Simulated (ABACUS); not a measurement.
**Hf: band-structure run (part 1 of 2)**

System: Hf (1 atom in the cell).
Method: Kohn-Sham DFT of a periodic cell, LDA, GBRV ultrasoft 1.5 LDA, no spin polarisation (ABACUS 3.10.1).

The structure derives from an entry of the Crystallography Open Database.

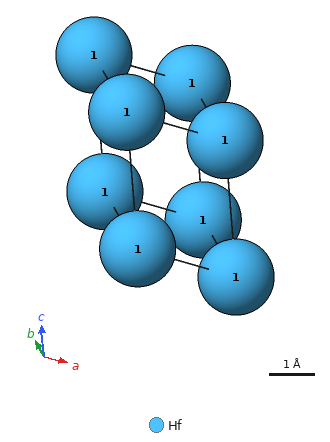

The structure (spheres-only view of the cell of the calculation, seen at an oblique angle; atoms are numbered from 1 in the order of the input).

Results in brief

- outcome: converged
- space group (tolerance 0.01 Å): Im-3m (229)
- electrons treated: 12
- free energy: −2157.2996 eV
- Fermi energy of the self-consistent step: 13.276 eV
- gap on the k-point mesh: none (metallic)
- pressure: −13.22 GPa
- largest force (length of the vector): under 0.001 eV/Å
- hardware: 4 threads of AMD EPYC (Zen 5), 16 GiB of memory available, shared host

Remarks

Spin–orbit coupling is left out, which matters for Hf. The cell is under a tension of 13.2 GPa at this level, so it is not at its volume of zero pressure.

Input file
```
INPUT_PARAMETERS
suffix              Hf
calculation         scf
basis_type          pw
pseudo_dir          ./
latname             bcc
symmetry            1
dft_functional      pz
ecutwfc             40
pseudo_rcut         10
nspin               1
nbands              16
ks_solver           dav
smearing_method     fd
smearing_sigma      0.00367493
scf_thr             1e-08
scf_nmax            100
mixing_type         broyden
mixing_beta         0.7
cal_force           1
cal_stress          1
ecutrho             320
out_chg             1
kpar                4
```

File STRU
```
ATOMIC_SPECIES
Hf 178.4900 hf_lda_v1.uspp.F.UPF

LATTICE_CONSTANT
6.8219113099

ATOMIC_POSITIONS
Direct

Hf
0.0
1
0.0000000000 0.0000000000 0.0000000000 1 1 1
```

File KPT
```
K_POINTS
0
Gamma
8 8 8 0 0 0
```

Command:
```bash
OMP_NUM_THREADS=1 mpirun -np 4 abacus > log
```

The program's output
```
ABACUS v3.10.1

               Atomic-orbital Based Ab-initio Computation at UStc

 ------------------------------------------------------------------------------------

 READING GENERAL INFORMATION
                           global_out_dir = OUT.Hf/
                           global_in_card = INPUT
                               pseudo_dir = ./
                              orbital_dir =
                                    DSIZE = 4
                                    GSIZE = 1

 READING UNITCELL INFORMATION
                                    ntype = 1
                  lattice constant (Bohr) = 6.82191
              lattice constant (Angstrom) = 3.61

 READING ATOM TYPE 1
                               atom label = Hf
                      L=0, number of zeta = 1
                      L=1, number of zeta = 1
                      L=2, number of zeta = 1
             number of atom for this type = 1

                        TOTAL ATOM NUMBER = 1
DIRECT COORDINATES
    atom                   x                   y                   z     mag                  vx                  vy                  vz
taud_Hf1            0.0000000000        0.0000000000        0.0000000000  0.0000        0.0000000000        0.0000000000        0.0000000000

                          Volume (Bohr^3) = 158.741
                             Volume (A^3) = 23.5229

 Lattice vectors: (Cartesian coordinate: in unit of a_0)
                 +0.5                +0.5                +0.5
                 -0.5                +0.5                +0.5
                 -0.5                -0.5                +0.5
 Reciprocal vectors: (Cartesian coordinate: in unit of 2 pi/a_0)
                   +1                  -0                  +1
                   -1                  +1                  -0
                   +0                  -1                  +1
 The esolver type has been set to : ksdft_pw

                PAO radial cut off (Bohr) = 10

 Read in pseudopotential file is hf_lda_v1.uspp.F.UPF
                     pseudopotential type = US
          exchange-correlation functional = PZ
                 nonlocal core correction = 1
                        valence electrons = 12
                                     lmax = 3
                           number of zeta = 5
                     number of projectors = 8
                           L of projector = 0
                           L of projector = 0
                           L of projector = 0
                           L of projector = 1
                           L of projector = 1
                           L of projector = 2
                           L of projector = 2
                           L of projector = 3
     initial pseudo atomic orbital number = 13

 SETUP THE ELECTRONS NUMBER
            electron number of element Hf = 12
      total electron number of element Hf = 12
            AUTOSET number of electrons:  = 12
                           occupied bands = 6
                                   NBANDS = 16
                                   NLOCAL = 9

%%%%%%%%%%%%%%%%%%%%%%%%%%%%%%%%%%%%%%%%%%%%%%%%%%%%%%%%%%%%%%%%%%%%%%%%%%%%%%%%%%%%%%%%%%%%%%%%%%%%%%%%%%
 Warning: the number of valence electrons in pseudopotential > 4 for Hf: [Xe] 4f14 5d2 6s2
 Pseudopotentials with additional electrons can yield (more) accurate outcomes, but may be less efficient.
 If you're confident that your chosen pseudopotential is appropriate, you can safely ignore this warning.
%%%%%%%%%%%%%%%%%%%%%%%%%%%%%%%%%%%%%%%%%%%%%%%%%%%%%%%%%%%%%%%%%%%%%%%%%%%%%%%%%%%%%%%%%%%%%%%%%%%%%%%%%%

 SETUP THE PLANE WAVE BASIS
 energy cutoff for charge/potential (unit:Ry) = 160
            fft grid for charge/potential = [ 24, 24, 24 ]
                        fft grid division = [ 1, 1, 1 ]
        big fft grid for charge/potential = [ 36, 36, 36 ]
                                     nbxx = 46656
                                     nrxx = 13824

 SETUP PLANE WAVES FOR CHARGE/POTENTIAL
                    number of plane waves = 5425
                         number of sticks = 411

 PARALLEL PW FOR CHARGE/POTENTIAL
     PROC   COLUMNS(POT)             PW
        1            411           5425
 --------------- sum -------------------
        1            411           5425
                            number of |g| = 88
                                  max |g| = 186
                                  min |g| = 0

 energy cutoff for dense charge/potential (unit:Ry) = 320
      fft grid for dense charge/potential = [ 36, 36, 36 ]
                                     nrxx = 46656

 SETUP PLANE WAVES FOR dense CHARGE/POTENTIAL
                    number of plane waves = 15395
                         number of sticks = 841

 PARALLEL PW FOR dense CHARGE/POTENTIAL
     PROC   COLUMNS(POT)             PW
        1            841          15395
 --------------- sum -------------------
        1            841          15395
                            number of |g| = 175
                                  max |g| = 376
                                  min |g| = 0

----------- Double Check Mixing Parameters Begin ------------
mixing_type: broyden
mixing_beta: 0.7
mixing_gg0: 1
mixing_gg0_min: 0.1
mixing_ndim: 8
----------- Double Check Mixing Parameters End ------------

 LATTICE VECTORS: (CARTESIAN COORDINATE: IN UNIT OF A0)
                 +0.5                +0.5                +0.5
                 -0.5                +0.5                +0.5
                 -0.5                -0.5                +0.5
                       right hand lattice = 1
                                   NORM_A = 0.866025
                                   NORM_B = 0.866025
                                   NORM_C = 0.866025
                           ALPHA (DEGREE) = 70.5288
                           BETA  (DEGREE) = 109.471
                           GAMMA (DEGREE) = 70.5288

 The lattice vectors have been changed (STRU_SIMPLE.cif)

(for optimal symmetric configuration:)
                             BRAVAIS TYPE = 2
                     BRAVAIS LATTICE NAME = 02. Cubic I (body-centered)
                                    ibrav = 2
                                    IBRAV = 2
                                  BRAVAIS = BODY CENTERED CUBIC
                       LATTICE CONSTANT A = 1
Original cell was already a primitive cell.
                        ROTATION MATRICES = 48
              PURE POINT GROUP OPERATIONS = 48
                   SPACE GROUP OPERATIONS = 48
                              POINT GROUP = O_h
               POINT GROUP IN SPACE GROUP = O_h

 SETUP K-POINTS
                                    nspin = 1
                   Input type of k points = Monkhorst-Pack(Gamma)
                                   nkstot = 512
                       right hand lattice = 1
(for reciprocal lattice: )
                             BRAVAIS TYPE = 3
                     BRAVAIS LATTICE NAME = 03. Cubic F (face-centered)
                                    ibrav = 3
                       right hand lattice = 1
(for k-lattice: )
                             BRAVAIS TYPE = 3
                     BRAVAIS LATTICE NAME = 03. Cubic F (face-centered)
                                    ibrav = 3
                       right hand lattice = 1
                        ROTATION MATRICES = 48
                               nkstot_ibz = 29
K-POINTS REDUCTION ACCORDING TO SYMMETRY
     IBZ    DIRECT_X    DIRECT_Y    DIRECT_Z  WEIGHT  ibz2bz
       1  0.00000000  0.00000000  0.00000000  0.0020       0
       2  0.12500000  0.12500000  0.00000000  0.0234       1
       3  0.25000000  0.25000000  0.00000000  0.0234       2
       4  0.37500000  0.37500000  0.00000000  0.0234       3
       5  0.50000000  0.50000000  0.00000000  0.0117       4
       6  0.12500000  0.25000000  0.12500000  0.0469      10
       7  0.25000000  0.37500000  0.12500000  0.0938      11
       8  0.37500000  0.50000000  0.12500000  0.0938      12
       9  0.25000000  0.50000000  0.25000000  0.0469      20
      10  0.37500000 -0.25000000  0.37500000  0.0469      21
      11  0.12500000  0.12500000  0.12500000  0.0117      73
      12  0.25000000  0.25000000  0.12500000  0.0469      74
      13  0.37500000  0.37500000  0.12500000  0.0469      75
      14  0.50000000  0.50000000  0.12500000  0.0234      76
      15  0.25000000  0.37500000  0.25000000  0.0469      83
      16  0.37500000  0.50000000  0.25000000  0.0938      84
      17  0.12500000  0.37500000  0.12500000  0.0156      89
      18  0.37500000 -0.37500000  0.37500000  0.0156      93
      19  0.25000000  0.50000000  0.12500000  0.0469      97
      20  0.37500000 -0.12500000  0.37500000  0.0234     105
      21  0.37500000 -0.25000000  0.25000000  0.0469     106
      22  0.25000000  0.25000000  0.25000000  0.0117     146
      23  0.37500000  0.37500000  0.25000000  0.0469     147
      24  0.50000000  0.50000000  0.25000000  0.0234     148
      25  0.37500000  0.50000000  0.37500000  0.0469     156
      26  0.25000000 -0.25000000  0.25000000  0.0039     178
      27  0.37500000  0.37500000  0.37500000  0.0117     219
      28  0.50000000  0.50000000  0.37500000  0.0234     220
      29  0.50000000  0.50000000  0.50000000  0.0020     292

                               nkstot now = 29
[... K-POINTS DIRECT COORDINATES: 29 rows ...]

           k-point number in this process = 8
       minimum distributed K point number = 7
[... stars of the k points ...]

[... K-POINTS CARTESIAN COORDINATES: 8 rows ...]

[... K-POINTS DIRECT COORDINATES: 8 rows ...]

 SETUP PLANE WAVES FOR WAVE FUNCTIONS
     energy cutoff for wavefunc (unit:Ry) = 40
              fft grid for wave functions = [ 24, 24, 24 ]
                    number of plane waves = 935
                         number of sticks = 129

 PARALLEL PW FOR WAVE FUNCTIONS
     PROC   COLUMNS(POT)             PW
        1            129            935
 --------------- sum -------------------
        1            129            935

 SETUP NONLOCAL PSEUDOPOTENTIALS IN PLANE WAVE BASIS
 Hf non-local projectors:
 projector 1 L=0
 projector 2 L=0
 projector 3 L=0
 projector 4 L=1
 projector 5 L=1
 projector 6 L=2
 projector 7 L=2
 projector 8 L=3
      TOTAL NUMBER OF NONLOCAL PROJECTORS = 26

 Init Non-Local PseudoPotential table :
 Init Non-Local-Pseudopotential done.

                                     npwx = 678

 Make real space PAO into reciprocal space.
       max mesh points in Pseudopotential = 743
     dq(describe PAO in reciprocal space) = 0.01
                                    max q = 763

 number of pseudo atomic orbitals for Hf is 5
WARNING: norm of atomic wavefunction # 3 of atomic type Hf is 0.999998, renormalized
WARNING: norm of atomic wavefunction # 4 of atomic type Hf is 0.999899, renormalized

 -------------------------------------------
 SELF-CONSISTENT
 -------------------------------------------
                                 init_chg = atomic

 PW ALGORITHM --------------- ION=   1  ELEC=   1--------------------------------

 Density error is 2.52226644727
                          Error Threshold = 0.01
----------------------------------------------------------
     Energy           Rydberg                 eV
```
